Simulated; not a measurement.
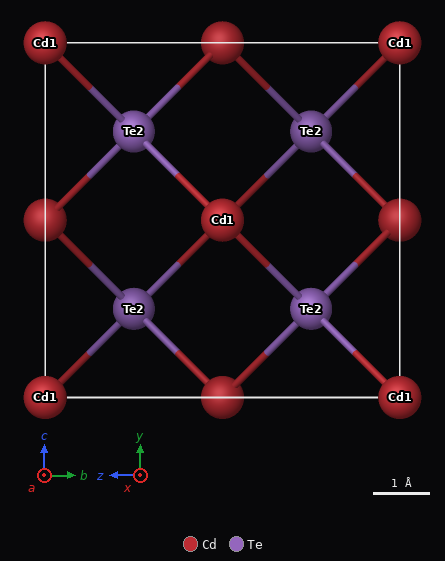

A scan of solid CdTe (F-43m): the cell is strained along z alone, with the atoms kept at their fractional coordinates. x, y and z are the Cartesian axes of the input. The picture shows the reference cell. Style: ball-and-stick. Shown: the conventional cell (4 times the calculation's cell), along the a axis. Lengths and directions refer to the drawn axes.

These are results of DFT PBE, scalar-relativistic, plane waves, PAW, not measurements. Set-up: plane-wave cutoff 420 eV; k-point mesh 8 × 8 × 8; occupations gaussian; smearing width 0.05 eV; no spin polarisation. Energies (free energies at the smearing named) are counted from the cell as listed in its source, which wasn't relaxed.

```
CELL_PARAMETERS angstrom
0.00000 3.20500 3.20500
3.20500 0.00000 3.20500
3.20500 3.20500 0.00000
ATOMIC_POSITIONS crystal
Cd 0.00000 0.00000 0.00000
Te 0.75000 0.75000 0.75000
```

Give the energy at each point (the strain: −0.0600, −0.0450, −0.0300, −0.0150, 0.0000, 0.0150, 0.0300, 0.0450, 0.0525, 0.0600).

| strain | E − E(ref) (meV/atom) |
| --- | --- |
| −0.0600 | 76.6 |
| −0.0450 | 52.7 |
| −0.0300 | 32.1 |
| −0.0150 | 14.5 |
| 0.0000 | 0.0 |
| 0.0150 | −11.6 |
| 0.0300 | −20.4 |
| 0.0450 | −26.5 |
| 0.0525 | −28.6 |
| 0.0600 | −30.0 |

Of the computed points the lowest is at the strain 0.06, −30.0 meV/atom. The energy is still falling at the end of the range, so the minimum along this coordinate lies there or beyond. The end points stand at 76.6 meV/atom (−0.06) and −30.0 meV/atom (0.06). The unrelaxed reference is under a pressure of 4.2 GPa, which tilts the curve. The distortion takes the space group from F-43m to I-4m2. At the strain −0.06 the cell of the drawing goes b 6.410 → 6.025 Å.

As a plot:

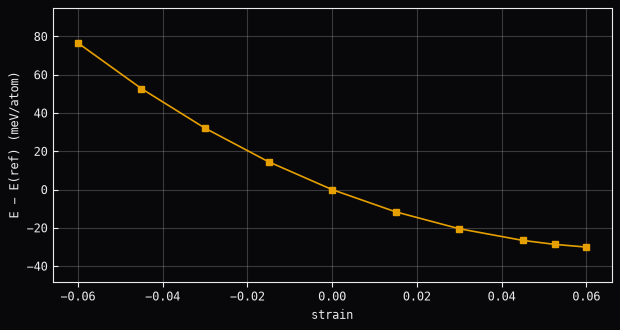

Time and hardware: 10 of the runs behind this (PBE single point; inputs of 2 atoms) took 1.6 to 6.4 s of wall time each (median 5.8 s), on 1 to 2 threads of Arm Neoverse V2. Launch command of the longest: `dft run input.yaml --threads 1 --pin off --max-ram 2560MiB --backend cpu --events-out ev --progress --plain --runs-dir out`. The hosts were shared, and the program was a development build.
